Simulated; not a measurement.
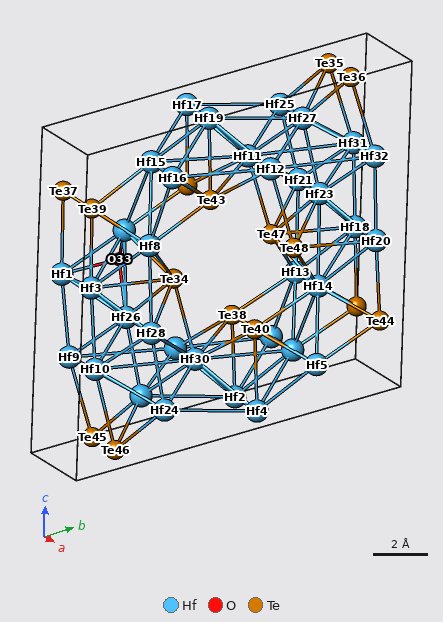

*The structure (ball-and-stick view of the cell of the calculation, seen slightly off an axis; atoms are numbered from 1 in the order of the input).*

# Single-point calculation of Hf$_{32}$Te$_{15}$O (part 1 of 2)

- system: Hf$_{32}$Te$_{15}$O (defect cell, 48 atoms in the cell)
- method: DFT PBE, scalar-relativistic, plane waves, PAW, spin-polarised

The structure derives from a Materials Project entry. Figures and captions count atoms from 1; the log counts them from 0 in places.

Log:
```
Warning: checkpoint.read: spin seed differs: saved ddd33726cf03…, current 083a080d8c0e…; the loaded state replaces the seed-built initial guess (but the starting_ns of a DFT+U solve that opens without the state's occupation matrices), so the run may converge into the producing seed's basin, or, where the symmetry group that follows from this deck's starting moments and starting_ns does not hold the saved magnetisation, lose that magnetisation at its first build. Where atoms have moved since the state was saved, this difference can also decide whether moments are moved with them. A self-consistent run of this deck without the state starts from its starting moments and, under a DFT+U term, its starting_ns
scf.n_extra_bands = 18 over 539 filled bands (N_el = 1078.0): the run solves 557 bands
Engine: dft, aarch64-unknown-linux-gnu
Pseudopotentials: kind: paw
Pseudopotential: Hf, paw, valence charge 26, recommended cutoff 420 eV (normal), Hf.paw
Pseudopotential: O, paw, valence charge 6, recommended cutoff 420 eV (normal), O.paw
Pseudopotential: Te, paw, valence charge 16, recommended cutoff 420 eV (normal), Te.paw
Functional definition: PBE
  parameter kappa = 0.804
  parameter beta = 0.06672455060314922
  exchange = pbe_x(kappa = kappa, mu = beta*pi^2/3)
  correlation = pbe_c(beta = beta)
Crystal: 48 atoms, lattice volume = 1150.823 Å³
Basis set: ecut = 420 eV, 22545 PW (Γ), exchange–correlation on 108×180×180 points (8 copies of the dense FFT grid, shifted against one another)
Bands: 557, of which v1, the nominal top of the filled ones, is band 539 counted from 1 (538 counted from 0)
Symmetry: 1 space group operations
Space group: P1 (ITA 1), of the structure as read, at distance tolerance 1.0e-4 Å
k-points: 2
Non-local potential: Hf, projectors of the file, l = 0: 3, l = 1: 2, l = 2: 2, l = 3: 3
Non-local potential: O, projectors of the file, l = 0: 2, l = 1: 2, l = 2: 1
Non-local potential: Te, projectors of the file, l = 0: 2, l = 1: 2, l = 2: 2, l = 3: 2
PAW form: soft (Blöchl's): semilocal exchange-correlation on the pseudo side does not see the compensation charge
PAW one-centre angular grid: Hf, 590 points (default); XC on 64 Gauss nodes
PAW one-centre angular grid: O, 110 points (default); XC on 64 Gauss nodes
PAW one-centre angular grid: Te, 590 points (default); XC on 64 Gauss nodes
Initial density: read from a saved state, or passed on in memory by an earlier SCF of this step, an earlier step, the calling program or the single point that the run made first
Stability of the state it starts from, as read at its close in the collinear treatment: not read negative (Ritz values of 1 − χ₀K, real part plus size of imaginary part, from 0.93 to 1.1, by its mixing steps under no symmetry); its run was given moments
Initial wavefunctions: pseudopotential atomic-orbital guess
Functional: x = pbe(κ = 0.804, μ = 0.2195149727645171), c = pbe(β = 0.06672455060314922)
iter 1 solved again at ethr=1.19e-7 eV; its pass at ethr=3.10e-3 eV (dr2=1.28e-3 eV) is discarded
SCF iter   1: F=—  HF=-608373.633861 eV  |F-HF|=—  |Δ(HF+E_count)|=         —  Δρ=5.45e-7 (↑5.20e-7 ↓5.45e-7)  dr2=1.01e-7  dr2_m=3.80e-11  M=-0.000 μB ∫|m|=0.000 μB  β_m=0.30  ethr=1.19e-7  ⟨swp⟩=4.0  Hψ=16502  notcnv=0
eigensolver tolerance schedule: the retry pair's looser diagonalisation over-reported the residual by 12691.84 of it (diagonalisation noise at 0.95 of the residual, at the tolerance the schedule requests for it); recorded, not acted on — ethr = c·dr2/N_el stays at c = 1.0e-1
preconditioner: auto → Kerker (q_TF=auto, 2.699 Å⁻¹)  [metal: Δε(μ)=0.025 eV  Ē_g=14.678 eV  σ=0.050 eV  W_gap=0.27  n_scr=380 (ndim 8)  ℏωp=32.2 eV  f_vac=0.045  D(μ)=32.41/eV (n_scr^D=224)]
spin=Collinear: Kerker preconditioning applied to the charge; magnetization (m = ρ↑ − ρ↓) channel mixes plain (no charge-response kernel on spin).
SCF iter   2: F=—  HF=-608373.632999 eV  |F-HF|=—  |Δ(HF+E_count)|=   8.62e-4  Δρ=3.17e-7 (↑2.96e-7 ↓3.17e-7)  dr2=4.25e-8  dr2_m=3.28e-11  M=-0.000 μB ∫|m|=0.000 μB  β_m=0.37  ethr=9.28e-12  ⟨swp⟩=6.0  Hψ=14407  notcnv=0
SCF iter   3: F=-608373.632999 eV  HF=-608373.632999 eV  |F-HF|=4.19e-9  |Δ(HF+E_count)|=   1.51e-9  Δρ=2.06e-7 (↑1.99e-7 ↓2.06e-7)  dr2=1.47e-8  dr2_m=2.55e-11  M=-0.000 μB ∫|m|=0.000 μB  ethr=3.95e-12  ⟨swp⟩=2.2  Hψ=5481  notcnv=0
SCF 1 converged in 3 iterations: F = -608373.632999 eV  dr2 = 1.47e-8
  greatest PAW one-centre occupation: 0.998 electrons in one spin orbital (limit 2), on the Hf atom at site 0 (counted from 0), in its partial waves of l = 0
NSCF: frozen V_eff on 2 k-points
SCF converged after 3 iterations
Stability not told: the check came to no verdict; the value that it reports is 1.9e-1 (residual 7.3e-9): no lower mode is shown, and none is ruled out
Magnetization: -0.0002 μB (538.9999 up, 539.0001 down)
Absolute magnetization: 0.0002 μB (∫|ρ↑−ρ↓|, with the PAW one-centre terms)
Spin contamination: 0.0000 ħ² per cell (⟨S²⟩ above its minimum at these occupations)
Per-site moments (μB) at R_I (Å): [(-3.981405058987008e-6, 0.9357153000939465), (-5.572348317593312e-6, 1.2410953588865572), (-5.9220217397831484e-6, 1.2435587035539508), (-5.916088259713861e-6, 1.2386900064077022), (-1.252214213112516e-6, 1.1977450239863108), (-1.4311987272097894e-6, 1.203682326957709), (1.609385343436592e-7, 0.8856331655386139), (-2.2275211766060805e-6, 0.8950187691894906), (-9.48657954633127e-7, 1.2199325650424167), (-3.606703096247421e-6, 1.2487028656993835), (-2.6133220264011443e-6, 1.2190361086993897), (-5.109524335382103e-6, 1.2320032622597419), (-5.398299963774698e-6, 1.2012491941355914), (-3.768951028350128e-7, 1.198971516290779), (-5.303660876155356e-6, 1.185041925185121), (-3.406260812062399e-6, 1.1939302816713195), (-4.477158723347605e-6, 1.2463166182780854), (-3.973607994133144e-6, 1.2154958276802037), (-1.0490090039537547e-5, 1.2408378501330017), (-1.0062307273395924e-5, 1.2149849339048029), (-1.410036488822512e-6, 1.222576382025785), (-3.890492257014272e-6, 1.2182309191857397), (-4.807928531691242e-6, 1.215939204141098), (-4.483686438628117e-6, 1.2183228682816312), (-1.5931363129032898e-6, 1.2227328723079294), (-1.0461898055678873e-6, 1.0701749309100936), (-1.0287856237985749e-7, 1.2160065105220326), (3.161457110281217e-7, 1.0856426530232184), (9.554998836788479e-7, 1.2069307466193837), (-5.880652591253328e-6, 1.2241139440011788), (-3.7669586128626026e-6, 1.220487480317209), (-1.9500126963712015e-6, 1.2295640049534917), (-6.974975302324872e-8, 0.8856331655386139), (-5.484200210065836e-8, 1.2228272113055985), (-2.399583306214325e-8, 1.2027755621710532), (-9.796059499148326e-8, 1.1977450239863108), (1.0772902816061098e-7, 1.1939302816713195), (1.1178109714196313e-7, 1.2012491941355914), (2.3666073878729161e-7, 1.185041925185121), (1.4407640564807626e-8, 1.2006625706175997), (2.9224960474455237e-7, 1.200218415360303), (2.0183859334667046e-7, 1.1991247177301443), (2.540318421334671e-7, 1.1961213340465602), (9.07202115537591e-8, 1.2007875524666023), (2.1939001950161368e-7, 1.2038318701626591), (3.202765800437449e-8, 1.1954798975431733), (1.5292879329138055e-7, 1.201946971698061), (1.4602384677564677e-7, 1.198971516290779)]
Free energy (F): -608373.632999 eV
Harris-Foulkes:  -608373.632999 eV  (|F-HF|=4.19e-9)
Internal energy: -608373.592491 eV  (E = F + TS)
E sigma→0 (E₀):  -608373.612745 eV
Entropy (-TS):   -0.040508 eV (-0.844 meV/atom)
Fermi energy:    16.768228 eV
--- Per-component energies (eV) ---
  E_band       = -3702.260258
  E_kinetic    = 16455.207103
  E_local      = -224614.575938  (includes V_loc(G=0)·N_el)
  E_nonlocal   = -44427.421670
  E_hartree    = 109629.477809
  E_xc         = -11545.076411
  E_vxc        = -10184.432647  (∫ρ·V_xc dr)
  E_paw        = -291771.363488  (= ΣΔE_a)
  E_vpaw       = 39810.017027  (= ΣTr[D̂ρ^β])
  E_aug_tail   = -0.000388  (compensation charges beyond the density's cutoff)
  E_ewald      = -162099.839508
  E_smearing   = -0.040508  (= −TS)
  E_closure    = 0.000000  (closes the sum)
  Σ components = -608373.632999   (vs F -608373.632999, Δ=0.00e0)
--- Forces (eV/Å), atoms counted from 1 ---
  atom   1  Hf     0.01503985    -0.01936385     0.00735034
  atom   2  Hf     0.01306498     0.00418749     0.02116819
  atom   3  Hf    -0.00543275     0.01452855     0.01948258
  atom   4  Hf     0.01389302    -0.00846114     0.01452954
  atom   5  Hf     0.01136447     0.00939790    -0.00452249
  atom   6  Hf     0.00442912    -0.01066524    -0.01775832
  atom   7  Hf     0.01577216    -0.01987096    -0.02873942
  atom   8  Hf    -0.00093475    -0.01091595    -0.02328107
  atom   9  Hf     0.01529392    -0.00322755     0.00009788
  atom  10  Hf     0.00944381     0.00212104    -0.01553825
  atom  11  Hf    -0.00461280     0.01127914    -0.00344463
  atom  12  Hf     0.00628910    -0.00953080     0.00896954
  atom  13  Hf    -0.00487807    -0.00178407     0.00820688
  atom  14  Hf    -0.01023833     0.00793267     0.01652189
  atom  15  Hf    -0.01015210     0.00757759     0.02647746
  atom  16  Hf    -0.02398109    -0.01590318     0.01915970
  atom  17  Hf     0.00640539     0.00269538    -0.00158234
  atom  18  Hf    -0.00137957     0.00333887    -0.00564937
  atom  19  Hf     0.01040487     0.00701799    -0.01620150
  atom  20  Hf    -0.01323449    -0.00334599    -0.02318829
  atom  21  Hf    -0.00220225     0.01052011    -0.00935776
  atom  22  Hf     0.00153201    -0.00136309    -0.01285059
  atom  23  Hf    -0.01348512    -0.00143814    -0.01874281
  atom  24  Hf    -0.00472132    -0.00139514    -0.00314874
  atom  25  Hf     0.00870913    -0.00211116     0.00826545
  atom  26  Hf     0.00153844     0.00161213     0.00289215
  atom  27  Hf     0.01527175    -0.00566417     0.01703979
  atom  28  Hf     0.01001514    -0.00399883    -0.01335909
  atom  29  Hf    -0.00309337     0.01143174    -0.00421999
  atom  30  Hf    -0.01182213    -0.00267067     0.01007585
  atom  31  Hf    -0.00958500     0.00065155     0.00738674
  atom  32  Hf    -0.01594456    -0.00606895    -0.00745485
  atom  33  O     -0.00959865     0.04896196     0.04252123
  atom  34  Te     0.01389007    -0.00042007     0.00960080
  atom  35  Te     0.02952179     0.00376121     0.01211412
  atom  36  Te     0.01315372     0.00591066     0.00587552
  atom  37  Te     0.00584643    -0.00759424    -0.00974791
  atom  38  Te     0.00776822    -0.00388130     0.00267468
  atom  39  Te     0.02631938     0.00262095     0.00166618
  atom  40  Te     0.00636155     0.00081630     0.00112452
  atom  41  Te    -0.01263077    -0.00558879    -0.01082946
  atom  42  Te    -0.01783432    -0.00360684    -0.00419600
  atom  43  Te    -0.01625033    -0.00357674     0.00541147
  atom  44  Te    -0.00257137     0.00518580     0.00026591
  atom  45  Te    -0.01380797     0.00216275    -0.02367986
  atom  46  Te    -0.02120320     0.00502435     0.00896644
  atom  47  Te    -0.01860451    -0.00305658    -0.02185633
  atom  48  Te    -0.01308299    -0.01323210     0.00118920
  max |Σ_I F_I| component: 3.15e-4 eV/Å
--- Band table (eV) ---
  k-point 0 ↑: bands = ["-45.9320", "-45.8820", "-45.6046", "-45.6045", "-45.5554", "-45.5497", "-45.5394", "-45.4944", "-45.3605", "-45.3413", ... 347 levels left out ..., "5.0395", "5.0436", "5.0485", "5.0490", "5.0520", "5.0533", "5.0554", "5.0563", "5.0580", "5.0588", "5.0616", "5.0624", "5.0641", "5.0656", "5.0679", "5.0688", "5.0691", "5.0712", "5.0731", "5.0762", "5.0771", "5.0773", "5.0804", "5.0812", "5.0826", "5.0853", "5.0857", "5.0868", "5.0889",
      "5.0898", "5.0919", "5.0932", "5.0946", "5.0951", "5.0963", "5.0977", "5.0986", "5.0989", "5.0993", "5.1010", "5.1021", "5.1030", "5.1034", "5.1054", "5.1056", "5.1065", "5.1073", "5.1092", "5.1113", "5.1121", "5.1125", "5.1134", "5.1148", "5.1165", "5.1208", "5.1223", "5.1252", "5.1269", "5.1271", "5.1278", "5.1292", "5.1299", "5.1312", "5.1351", "5.1366", "5.1414", "5.1468", "5.1482", "5.1507",
      "5.1519", "5.1557", "5.1566", "5.1599", "5.1627", "5.1661", "5.1702", "5.1706", "5.1714", "5.1740", "5.1804", "5.1854", "5.1873", "5.1997", "5.2711", "5.3161", "5.3530", "9.9272", "10.0763", "10.3885", "10.4890", "10.6208", "10.6834", "10.7233", "10.7716", "10.9392", "11.0524", "11.1859", "11.1939", "11.3600", "11.3776", "11.4286", "11.5272", "11.5647", "11.7919", "12.0151", "12.2701", "12.2899", "12.3680", "12.3879",
      "12.4484", "12.4602", "12.4836", "12.5431", "12.5450", "12.6813", "12.8070", "12.8956", "12.9071", "13.0127", "13.1045", "13.1617", "13.2017", "13.2271", "13.4857", "13.5526", "13.6409", "13.9108", "14.0363", "14.0405", "14.0932", "14.2016", "14.3295", "14.3443", "14.4070", "14.4195", "14.4376", "14.4670", "14.5313", "14.5380", "14.5531", "14.6139", "14.6843", "14.6977", "14.7565", "14.8105", "14.8365", "14.9102", "14.9207", "14.9505",
      "15.0021", "15.0398", "15.0616", "15.1279", "15.2344", "15.2449", "15.3393", "15.5086", "15.5474", "15.6384", "15.6861", "15.7121", "15.7825", "15.8079", "15.8278", "15.8405", "15.8818", "15.9270", "15.9799", "16.0440", "16.1253", "16.1552", "16.1881", "16.1900", "16.2645", "16.2954", "16.4666", "16.5303", "16.5700", "16.6913", "16.7492", "16.8266", "16.9041", "16.9920", "17.0070", "17.0994", "17.1242", "17.1341", "17.1853", "17.2976",
      "17.3245", "17.3814", "17.3976", "17.4058", "17.5066", "17.5502", "17.6593", "17.6622", "17.6867", "17.7464", "17.8119"]
```

Cost: the run behind this (48 atoms in its input, 3 SCF iterations) took 20 min of wall time on 8 threads of Arm Neoverse N1, with a peak memory of 13 GiB. Command: `dft run input.yaml --threads 8 --pin off --max-ram 16384MiB --backend cpu --events-out ev --progress --plain --runs-dir out`. The host was shared, and the program was a development build.
